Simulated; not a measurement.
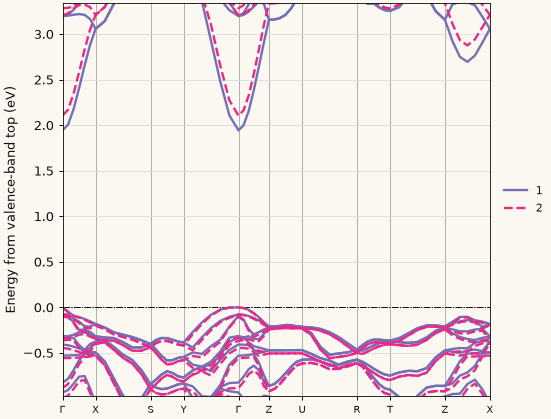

Band structures of KNaTe, space group Pnma, 12 atoms in the cell, in two conditions, on a common k axis. Each is counted from its own valence-band top. Level of theory: DFT with PBE, PAW plane waves, no spin polarisation.

Q: Which set of bands belongs to which condition: 34.60 Å³ per atom or 32.85 Å³ per atom?

A: 1: 34.60 Å³ per atom; 2: 32.85 Å³ per atom. At 34.60 Å³ per atom the gap along the path is 1.94 eV, direct; at 32.85 Å³ per atom the gap along the path is 2.10 eV, direct.

Spin-orbit coupling is left out, which matters for Te.

Timing: of two timed runs behind this (inputs of 12 atoms), the shorter took 1.7 min of wall time and the longer 2.2 min, on one thread (processor not recorded). The program was a development build.
